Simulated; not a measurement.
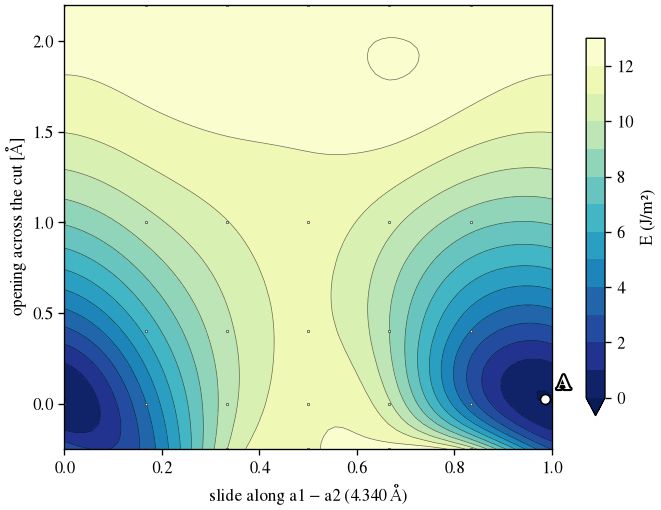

C (R-3m, No. 166; 10 atoms in the cell). Rigid slide and opening across a plane, one cut a cell; the plane is (0 1 2) of the conventional cell. First axis: slide along a1 − a2 (4.340 Å). Second axis: opening across the cut. Nothing is relaxed (rigid halves). Grid: 6 × 5 points. Points are written as (first, second). Energies: J/m², counted from the lowest grid point. 8 points of the grid have a gap on the k-mesh. The calculation used DFT PBEsol+D3(BJ), scalar-relativistic, plane waves, PAW. Settings: cutoff 520 eV, k-mesh 8×11×3 in the order of the run's cell vectors, gaussian smearing 0.05 eV, no spin polarisation.

Drawn: filled contours, dots at the grid points, the point A. Between grid points the surface is interpolated.

What is the easiest way out of the well at A, and how high is the barrier?

Answer. The easiest path leads from the well at (0.000, 0.00 Å) to its copy one period on. Its highest point lies about 11 J/m² above the bottom of the first well on the interpolated surface, at about (0.49, 0.53 Å). This is the barrier on the constrained surface; relaxing the other coordinates would change it.

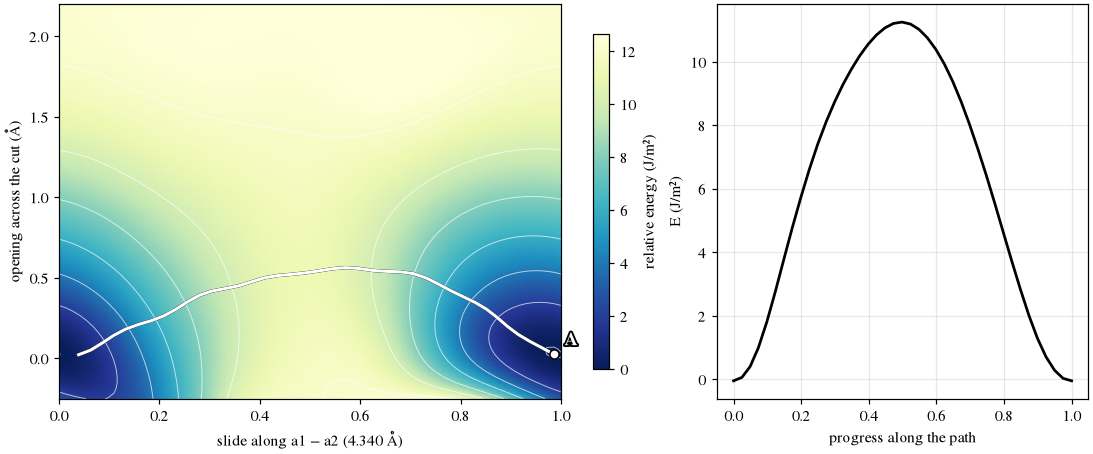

Drawn: a smooth colour map with a few white contour lines, a line along the lowest path, the energy along the path at the right. Between grid points the surface is interpolated.

PAW datasets: the set soft_1.

Time and hardware: the run behind this (10 atoms in its input) took 19 min of wall time on 2 threads of Arm Neoverse N1. Command: `dft run input.yaml --threads 2 --pin off --max-ram 4096MiB --backend cpu --events-out ev --progress --plain --runs-dir out`. The host was shared with other jobs. The program was a development build.
